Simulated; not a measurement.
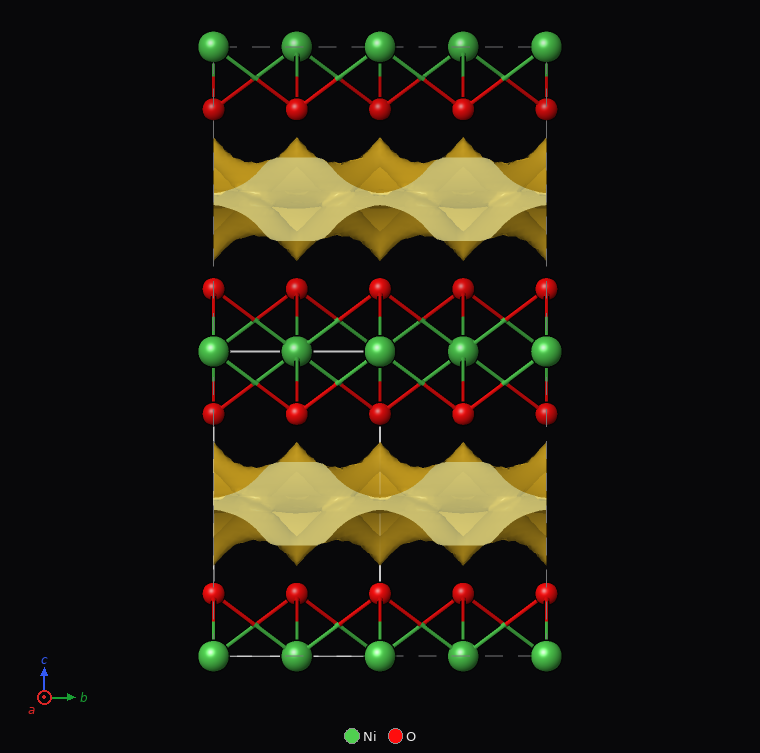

The yellow surface encloses the points that the centre of a probe sphere of radius 0.45 Å can occupy in NaNiO2 in space group C2/m, computed on a grid of about 0.15 Å (2×2×2 cells shown, view along the a axis; pale faces close the region where the box cuts it).

Atoms are hard spheres with Shannon crystal radii (six-coordinate where tabulated): Ni 0.74 Å, O 1.26 Å. The Na atoms were taken out first, so the holes are those of the remaining framework.

Origin of the cell: a calculation's input that goes back to an entry of the Crystallography Open Database (an earlier step may have relaxed or displaced it).

```cif
data_structure
_symmetry_space_group_name_H-M 'P 1'
_symmetry_Int_Tables_number 1
_cell_length_a 5.3300
_cell_length_b 2.8600
_cell_length_c 5.5900
_cell_angle_alpha 90.000
_cell_angle_beta 110.500
_cell_angle_gamma 90.000
_cell_volume 79.82
loop_
_atom_site_label
_atom_site_type_symbol
_atom_site_fract_x
_atom_site_fract_y
_atom_site_fract_z
_atom_site_occupancy
Na1 Na 0.00000 0.50000 0.50000 1
Ni1 Ni 0.00000 0.00000 0.00000 1
O1 O 0.27800 0.00000 0.79500 1
O2 O 0.72200 0.00000 0.20500 1
Na2 Na 0.50000 0.00000 0.50000 1
Ni2 Ni 0.50000 0.50000 0.00000 1
O3 O 0.77800 0.50000 0.79500 1
O4 O 0.22200 0.50000 0.20500 1
```

**Describe the connectivity of the accessible space.**

Where they connect, they form a two-dimensional network in layers parallel to (001).

**What share of the cell can the probe's centre reach?**

About 11 % of the volume (8.4 Å³ of 79.8 Å³).

**Give the largest included and the largest free sphere.**

The largest sphere that fits anywhere has a diameter of 2.06 Å; the largest that can travel through the crystal, about 1.4 Å.

**How does the connectivity change as the probe shrinks?**

Below a radius of about 0.70 Å the space forms one-dimensional channels along [010]. Below a radius of about 0.66 Å the space forms a two-dimensional network in layers parallel to (001). Below a radius of about 0.24 Å the space forms a three-dimensional network. These are grid estimates, good to about 0.05 Å.

The calculation behind this (4 atoms in its input) lasted 2.3 s of wall time on one thread (processor not recorded). The program was a development build.
